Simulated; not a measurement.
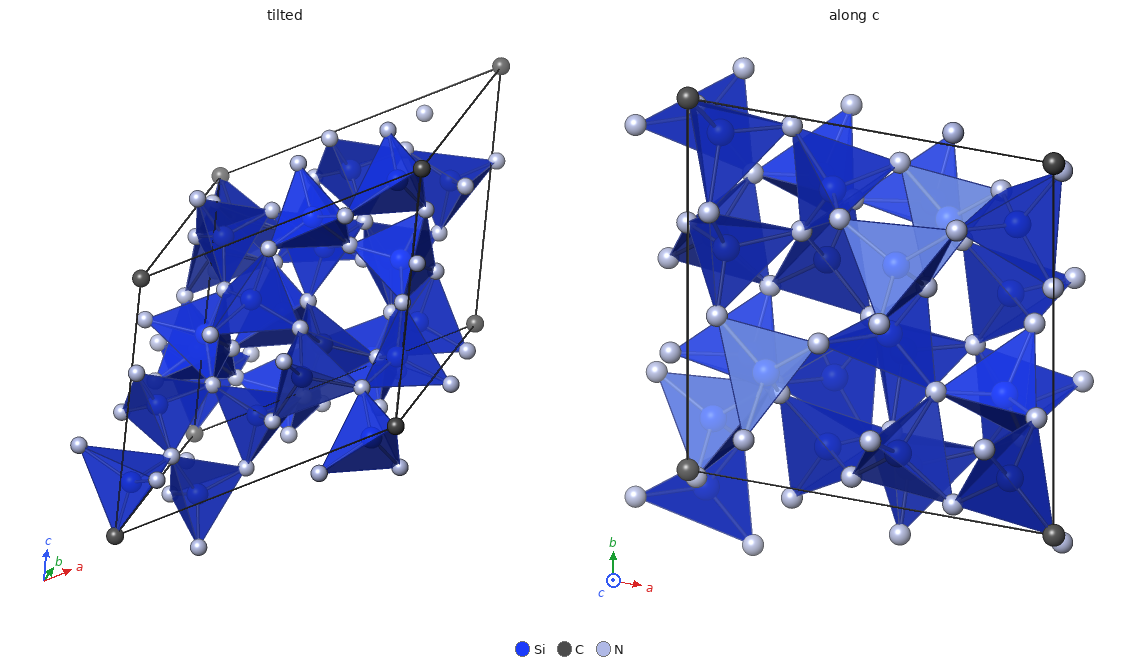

This polyhedral model is shown slightly off an axis and along the c axis. Atoms at the boundary of the simulation cell (the box) are drawn once for each face, edge or corner they touch. A few atoms beyond the faces are included.

Cell constants: a = 9.59 Å, b = 9.59 Å, c = 7.77 Å, α = 66.12°, β = 66.12°, γ = 89.05°.

The composition is Si24CN31.

Question: What are the neighbours of N?

Answer: Each N has three Si at about 1.6 to 1.9 Å.

Question: How far does the bonding extend?

Answer: The bonds build a three-dimensional framework.

Its origin is a structure as deposited in the Crystallography Open Database, repeated into a supercell with a point defect put in. Earlier steps of the study may have refined or changed the cell and positions. It went into a calculation with the program.

At this level of theory the cell isn't at rest (force components up to 3.9 eV/Å), so its distances can differ from those at equilibrium, the more so the softer the solid.

Run time: the run behind this (56 atoms in its input) took 2.2 min (wall time) on one thread of Intel Xeon Platinum 8259CL (Skylake/Cascade Lake), with a peak memory of 1.4 GiB. The host was shared with other jobs. The program was a development build.
